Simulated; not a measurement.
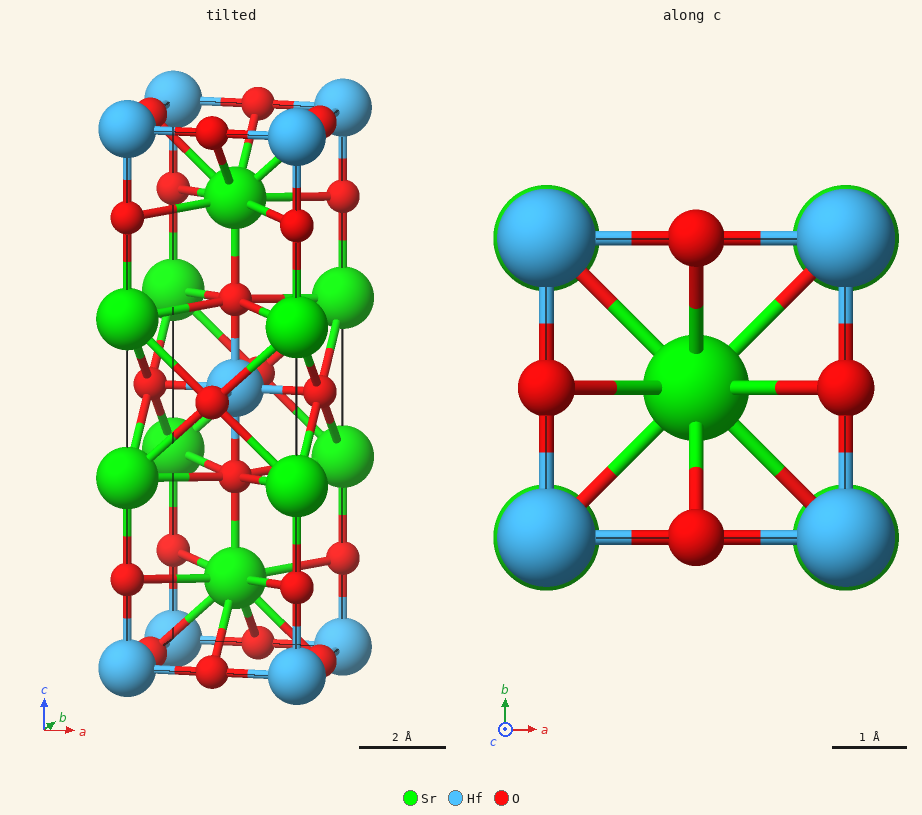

Ball-and-stick representation of a periodic structure, projected slightly off an axis and along the c axis. One conventional unit cell is framed, with atoms on its boundary repeated.

Sr2HfO4, K₂NiF₄ type, space group I4/mmm (No. 139), a = 4.090 Å, b = 4.090 Å, c = 12.745 Å, α = 90.00°, β = 90.00°, γ = 90.00°. The cell started as a structure listed in the Materials Project. Earlier steps of the study, as a rule a relaxation of our own, may have changed the cell and positions, so they can lie some per cent off the listed ones. It went into a calculation with the program.

This one geometry was computed with an electronic-structure code (DFT, plane waves, PAW) at five levels of theory: PBE with spin-orbit coupling, r2SCAN, HSE06, PBE and PBE0. It was relaxed beforehand with r2SCAN.

**Which level gives the highest pressure at this volume, and what does that say about its equilibrium volume?**

Highest: PBE with spin-orbit coupling (3.0 GPa) and PBE (3.1 GPa), which points to the largest equilibrium volume. Lowest, with the smallest volume: r2SCAN (0.0 GPa), HSE06 (0.0 GPa) and PBE0 (0.0 GPa). Levels within 0.5 GPa of each other can't be told apart.

**How does the band gap change with the level of theory?**

PBE with spin-orbit coupling: a gap of 3.73 eV, indirect; PBE: a gap of 3.74 eV, indirect; r2SCAN: a gap of 4.28 eV, indirect; HSE06: a gap of 5.27 eV, indirect; PBE0: a gap of 6.02 eV, indirect.

**Collect the results in a table.**

| level | cutoff (eV) | k-mesh of the run's cell | gap (eV) | pressure (GPa) |
| --- | --- | --- | --- | --- |
| PBE with spin-orbit coupling | 420 | 8×8×8 | 3.73 | 3.0 |
| r2SCAN | 500 | 8×8×8 | 4.28 | 0.0 |
| HSE06 | 420 | 6×6×6 | 5.27 | 0.0 |
| PBE | 420 | 8×8×8 | 3.74 | 3.1 |
| PBE0 | 420 | 6×6×6 | 6.02 | 0.0 |

Gaps are taken on the k-mesh, the band path or extra points of each run.

Time and hardware: 5 timed runs behind this (inputs of 7 atoms) took 3.2 s to 2.3 min of wall time each (median 14 s), on 4 threads of AMD EPYC 9R45 (Zen 5). Among them: PBE band structure, 3.2 s; r2SCAN single point, 4 s; PBE0 single point, 2.3 min; HSE06 single point, 2.3 min. Launch command: `dft run input.yaml --threads 4 --pin off --max-ram 6451MiB --backend cpu --events-out ev --progress --plain --runs-dir out`. Each time covers all that its run computed. The hosts were shared, so the times are rough. The program was a development build.
